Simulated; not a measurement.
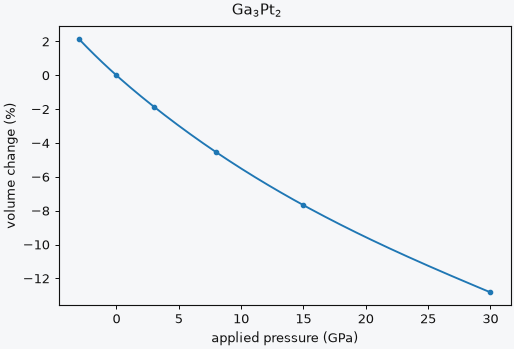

The picture above shows the volume change against applied pressure for Ga₃Pt₂, space group P-3m1 (No. 164).

Starting cell:
```
CELL_PARAMETERS angstrom
4.23800 0.00000 0.00000
-2.11900 3.67030 0.00000
0.00000 0.00000 5.26010
ATOMIC_POSITIONS crystal
Ga 0.00000 0.00000 0.00000
Ga 0.33333 0.66667 0.64350
Ga 0.66667 0.33333 0.35650
Pt 0.33333 0.66667 0.16690
Pt 0.66667 0.33333 0.83310
```

How it was computed, with an electronic-structure code: volume, enthalpy and cell of a crystal along a series of hydrostatic pressures at zero temperature, keeping its symmetry; changes are against the given cell; the k mesh follows the cell and the gap; plane waves with PAW datasets, Γ-centred k mesh; energies extrapolated to zero smearing. Level: r2SCAN, no spin polarisation.

wave cutoff 500 eV; occupations Gaussian; k mesh at zero pressure 12×12×8; smearing width at zero pressure 0.1 eV.

From this curve and the settings, what does the calculation give for the change of a, change of c and enthalpy change at the same points?

The change of a falls from 0.83 % at applied pressure −3 GPa to −4.77 % at 30 GPa. The change of c falls from 0.47 % at applied pressure −3 GPa to −3.87 % at 30 GPa. The enthalpy change rises from −0.31 eV/atom at applied pressure −3 GPa to 2.84 eV/atom at 30 GPa.

```
applied pressure (GPa)  change of a (%)  change of c (%)  enthalpy change (eV/atom)
                    -3             0.83             0.47                      -0.31
                     0             0.00             0.00                       0.00
                     3            -0.67            -0.52                       0.30
                     8            -1.66            -1.29                       0.80
                    15            -2.80            -2.27                       1.47
                    30            -4.77            -3.87                       2.84
```

Time and hardware: 6 timed runs behind this (inputs of 5 atoms) needed 4.3 to 8.1 min of wall time each (median 5 min), on one thread of Arm Neoverse V1. Among them: r2SCAN cell relaxation, 8.1 min. Launch command: `dft run input.yaml --threads 1 --pin off --max-ram 2560MiB --backend cpu --events-out ev --progress --plain --runs-dir out`. The hosts were shared, and the program was a development build.
